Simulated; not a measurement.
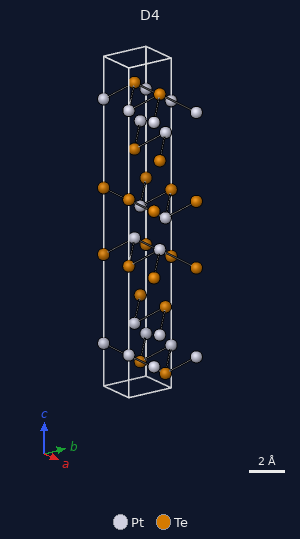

A crystal of TePt (set up in R-3m), relaxed (cell and atoms) with several dispersion corrections. The picture shows the result with D4. The picture is a ball-and-stick view of the conventional cell (3 times the calculation's cell), repeated 2 × 1 × 1 with one cell outlined, seen slightly off an axis. Lengths and directions refer to the drawn axes.

Computed with an electronic-structure code: PBEsol, built-in PAW. (plane-wave cutoff 420 eV; k-point mesh 8 × 8 × 8; occupations fermi-dirac; smearing width 0.05 eV; no spin polarisation; cell and atoms relaxed; force threshold 0.01 eV/Å)

| dispersion correction | volume (Å³/atom) | a (Å) | c (Å) |
| --- | --- | --- | --- |
| D4 | 21.683 | 3.940 | 19.356 |
| D3(BJ) | 21.259 | 3.922 | 19.146 |
| none | 22.430 | 3.963 | 19.789 |
| D3(BJ)-ATM | ? | ? | ? |

### Fill in the missing row.

With D3(BJ)-ATM the volume falls between D3(BJ) (21.259) and D4 (21.683). The calculation gives 21.439 Å³/atom (a = 3.929 Å, c = 19.246 Å). In order of volume: D3(BJ) < D3(BJ)-ATM < D4 < none; the spread is 5.5 %.

Limits of the set-up: without a dispersion correction the spacing of layers or molecules that only dispersion holds together is unreliable.

Time and hardware: 4 timed runs behind this (inputs of 4 atoms) took 36 to 42 s of wall time each, on 2 threads of AMD EPYC 7R43 (Zen 3). For example: PBEsol cell relaxation, 36 s; PBEsol+D3(BJ) cell relaxation, 38 s; PBEsol+D4 cell relaxation, 42 s. This isn't a like-for-like benchmark. The hosts were shared with other jobs. The program was a development build.
